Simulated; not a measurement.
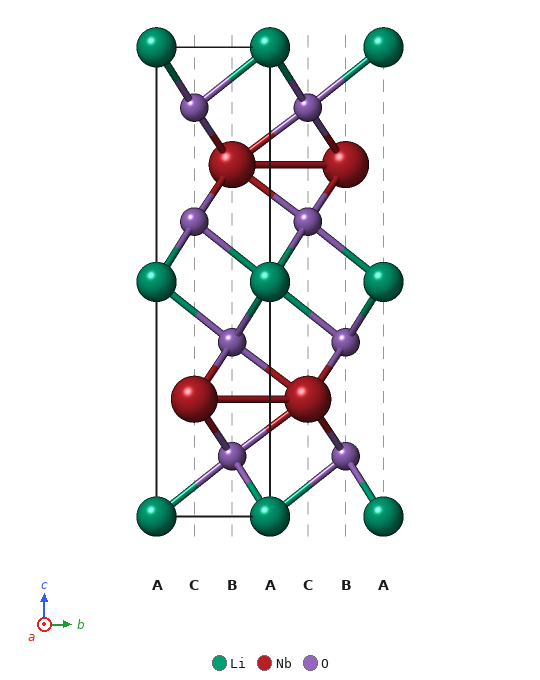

The picture looks along a close-packed row of the hexagonal mesh; c points upwards. The dashed lines mark the three columns A (0, 0), B (1/3, 2/3) and C (2/3, 1/3). The sequence starts with the first layer at or above the cell's origin.

LiNbO2: the input geometry of an electronic-structure calculation (not necessarily at equilibrium).

List the layers of one repeat.

Li(A) – O(B) – Nb(C) – O(B) – Li(A) – O(C) – Nb(B) – O(C) (eight layers in 10.46 Å).

How are the O layers alone stacked?

O layers alone: BBCC, a sequence in which some neighbouring layers lie directly above each other.

Which positions between or in the O layers do the other atoms fill?

Nb: two trigonal-prismatic sites; Li: two octahedral sites, counted in one hexagonal cell.

Timing: the calculation behind this (8 atoms in its input) needed 5 s on 2 threads (processor not recorded). The program was a development build.
